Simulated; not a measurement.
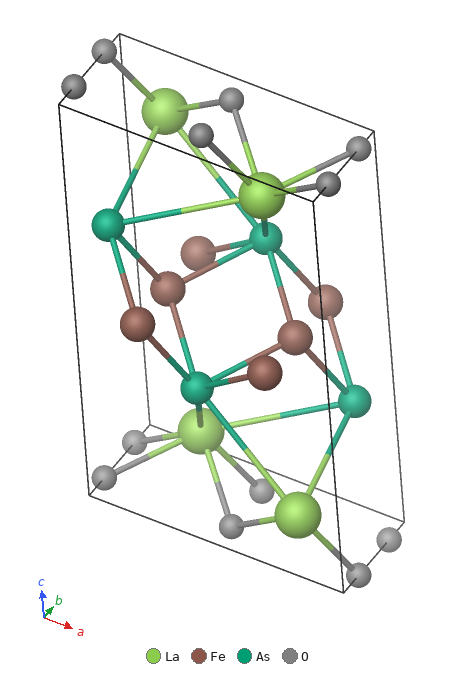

Ball-and-stick representation of a periodic structure, projected slightly off an axis. The frame is the cell (the run's own, in a reduced setting); atoms at its boundary are shown with their periodic copies.

```cif
data_structure
_symmetry_space_group_name_H-M 'P 1'
_symmetry_Int_Tables_number 1
_cell_length_a 5.7439
_cell_length_b 5.7439
_cell_length_c 9.6900
_cell_angle_alpha 107.241
_cell_angle_beta 107.241
_cell_angle_gamma 90.000
_cell_volume 290.26
loop_
_atom_site_label
_atom_site_type_symbol
_atom_site_fract_x
_atom_site_fract_y
_atom_site_fract_z
_atom_site_occupancy
La1 La 0.82077 0.07077 0.14154 1
La2 La 0.32077 0.57077 0.14154 1
La3 La 0.67923 0.42923 0.85846 1
La4 La 0.17923 0.92923 0.85846 1
Fe1 Fe 0.75000 0.50000 0.50000 1
Fe2 Fe 0.25000 0.00000 0.50000 1
Fe3 Fe 0.75000 0.00000 0.50000 1
Fe4 Fe 0.25000 0.50000 0.50000 1
As1 As 0.57560 0.82560 0.65120 1
As2 As 0.07560 0.32560 0.65120 1
As3 As 0.92440 0.67440 0.34880 1
As4 As 0.42440 0.17440 0.34880 1
O1 O 0.00000 0.75000 0.00000 1
O2 O 0.50000 0.25000 0.00000 1
O3 O 0.00000 0.25000 0.00000 1
O4 O 0.50000 0.75000 0.00000 1
```

Level of theory and settings: DFT, PAW plane waves, PBE+U, E_cut = 420 eV, k-points about 0.29 Å⁻¹ apart, cold smearing of 0.16 eV, U_eff = 1.18 eV on Fe d, U_eff = 6.49 eV on O p, collinear spins.

> How large are the site moments, and how do they order?

In the lowest state found: antiferromagnetic (within this cell). Site moments: 2 Fe +2.6 μB and 2 Fe −2.6 μB. The net spin moment of the whole cell is 0.0 μB.

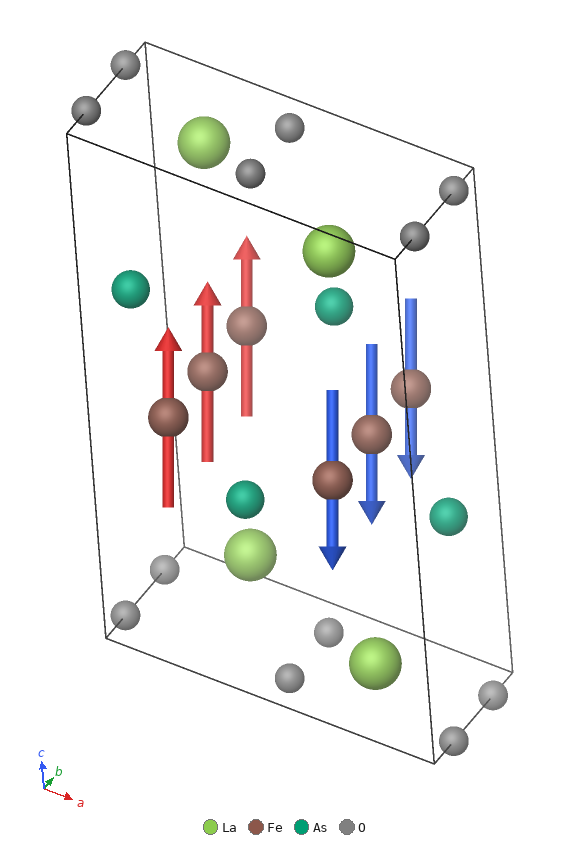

Arrows are the site magnetic moments above 0.25 μB (those induced on non-metal atoms are left out); longer means larger, and red and blue are up and down (without spin-orbit coupling the axis itself is arbitrary).

About the cell: it is a structure as deposited in the Crystallography Open Database, scaled to 102.0 % of the listed volume, and it is unrelaxed. The program was used for an electronic-structure calculation on it.

Cost: the run behind this (16 atoms in its input) needed 3.5 min of wall time on 2 threads (processor not recorded). The program was a development build.
